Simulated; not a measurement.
# CaSi: what the fields show

Input

```
crystal:
  lattice:
    - [2.295, -5.3975, 0.0]
    - [2.295, 5.3975, 0.0]
    - [0.0, 0.0, 3.91]
  atoms:
    - { symbol: Ca, position: [0.64, 0.36, 0.25] }
    - { symbol: Ca, position: [0.36, 0.64, 0.75] }
    - { symbol: Si, position: [0.93, 0.07, 0.25] }
    - { symbol: Si, position: [0.07, 0.93, 0.75] }
basis:
  ecutwfc: 420
kpoints:
  mp_grid: { grid: [10, 10, 12] }
hamiltonian:
  xc: pbe
scf:
  occupations: { method: gaussian, width: 0.1 }
output:
  forces: true
  stress: true
  eigenvalues: true
  write_density: true
  write_potential: true
  elf: true
  volumetric_format: npy
relax:
  adjacent_minimum: "off"
  f_tol: 0.01
  max_steps: 80
  cell: { stress_tol: 0.05 }
```

Command:

```sh
dft run input.yaml --threads 2 --pin off --max-ram 4096MiB --backend cpu --events-out ev --progress --plain --runs-dir out
```

Below, planes, directions and counts refer to the conventional cell (a = 4.54 Å, b = 10.76 Å, c = 3.90 Å, α = 90.00°, β = 90.00°, γ = 90.00°).

The fields are those of the relaxed geometry.

Space group Cmcm.

These are results of DFT PBE, scalar-relativistic, plane waves, PAW, not measurements.

Core electrons are frozen (PAW), and the valence fields are smoothed inside the atomic spheres.

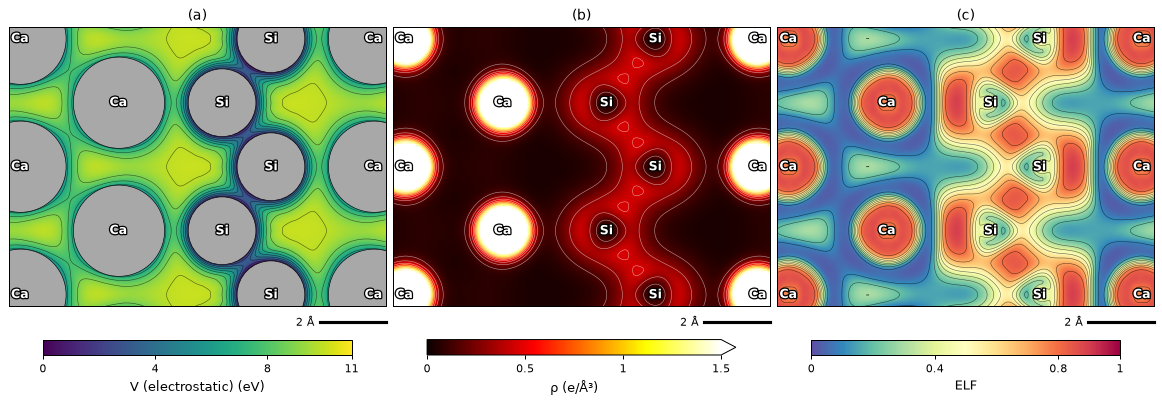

Figure 1. (a) electrostatic potential energy of an electron; (b) valence pseudo-density; (c) ELF on the (100) plane of the conventional cell. Grey discs cover the atomic cores in the potential map.

Describe what can be read from this map.

- The plane passes through Ca and Si nuclei.
- Si–Si (2.45 Å): the density is about 0.44 e/Å³ at the midpoint; the ELF peaks at about 0.85 between the atoms.
- Ca–Si (3.14 Å): the density is about 0.15 e/Å³ at the midpoint, with its minimum of 0.13 e/Å³ about 1.4 Å from Ca; the ELF peaks at about 0.90 in the valence shell of Si, 1.0 Å from its nucleus, and is about 0.45 at the midpoint.
- Between the atoms the lowest density in this plane is 0.04 e/Å³.
- The features right at Ca lie inside the PAW spheres, where the map follows smoothed inner orbitals and isn't to be read closely.
- Outside the cores the potential energy rises away from the atoms and is highest about 2.2 Å from the nearest atoms; its zero is arbitrary.

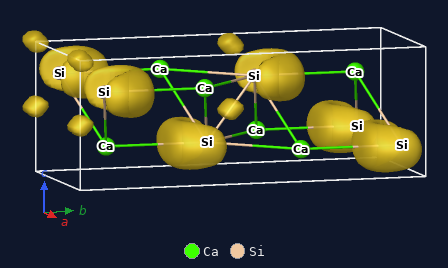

Figure 2. Isosurface of the ELF at 0.8 (yellow), seen slightly off an axis. Core shells and regions of very low density are left out. Sticks mark near contacts.

Describe the localisation domains.

At this value the surface marks out four regions between bonded Si–Si atoms and four lobes of the valence shell of Si pointing towards Ca (polar bonds), counted in one cell of 8 atoms. Regions shared between cells count once. Profiles from the grid: Ca–Si (3.08 Å): the ELF peaks at about 0.80 in the valence shell of Si, 1.0 Å from its nucleus, and is about 0.35 at the midpoint.

Does the calculation make it a metal, or give it a gap?

It has no gap at the Fermi level at this level of theory.

Timing: a run of the PBE cell relaxation behind this (4 atoms in its input) took 59 s (wall time) on 2 threads of Arm Neoverse V1, with a peak memory of 0.6 GiB. The host was shared, so the time is rough. The program was a development build.
